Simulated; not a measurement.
TlIO$_{3}$

```cif
data_structure
_symmetry_space_group_name_H-M 'P 1'
_symmetry_Int_Tables_number 1
_cell_length_a 6.1831
_cell_length_b 6.1831
_cell_length_c 7.7682
_cell_angle_alpha 90.000
_cell_angle_beta 90.000
_cell_angle_gamma 120.000
_cell_volume 257.20
loop_
_atom_site_label
_atom_site_type_symbol
_atom_site_fract_x
_atom_site_fract_y
_atom_site_fract_z
_atom_site_occupancy
Tl1 Tl 0.00000 0.00000 0.00032 1
Tl2 Tl 0.66667 0.33333 0.33365 1
Tl3 Tl 0.33333 0.66667 0.66698 1
I1 I 0.33333 0.66667 0.16698 1
I2 I 0.00000 0.00000 0.50032 1
I3 I 0.66667 0.33333 0.83365 1
O1 O 0.63237 0.81618 0.27902 1
O2 O 0.29903 0.14952 0.61236 1
O3 O 0.96570 0.48285 0.94569 1
O4 O 0.18382 0.81618 0.27902 1
O5 O 0.85048 0.14952 0.61236 1
O6 O 0.51715 0.48285 0.94569 1
O7 O 0.18382 0.36763 0.27902 1
O8 O 0.85048 0.70097 0.61236 1
O9 O 0.51715 0.03430 0.94569 1
```

Space group R3m; a structure from a database of computed crystals, not necessarily the ambient phase; started from the database structure prototype, which need not be the ambient phase; changed on purpose from its base cell (hydrostatic strain -1.2%); not relaxed (largest force 0.8 eV/Å); computed pressure about 7 GPa in this cell.

Level of theory: DFT, PBE, plane waves, PAW.

Q: Predict the valence pseudo-density and electron localisation function between the atoms.

A: I–O (1.82 Å): ρ is about 1.2 e/Å³ halfway; the ELF peaks at about 0.75 in the valence shell of O, 0.6 Å from its nucleus, and is about 0.50 at the midpoint.
Tl–O (2.93 Å): ρ is about 0.14 e/Å³ halfway; the ELF is about 0.10 at the midpoint (no localised pair shows between them).

Q: Does the calculation make it a metal, or give it a gap?

A: It is gapped, with a Kohn–Sham gap of 2.5 eV on the k-point mesh, an upper bound to the gap of this method.

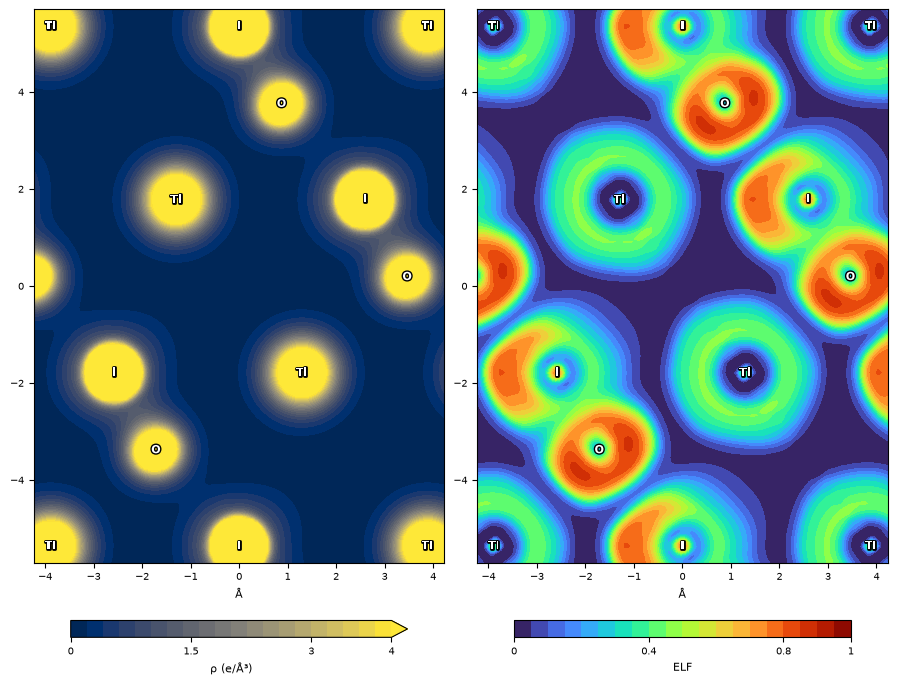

Computed valence pseudo-density and electron localisation function on the (110) plane of the conventional cell, in this order. 

In a PAW calculation such maps are meaningful between the atoms, not at the nuclei.

The PBE single point behind this (5 atoms in its input) took 3.1 s (wall time) on 4 threads of Arm Neoverse V1, with a peak memory of 0.39 GiB. Command: `dft run input.yaml --threads 4 --pin off --max-ram 4608MiB --backend cpu --events-out ev --progress --plain --runs-dir out`. The host was shared, and the program was a development build.
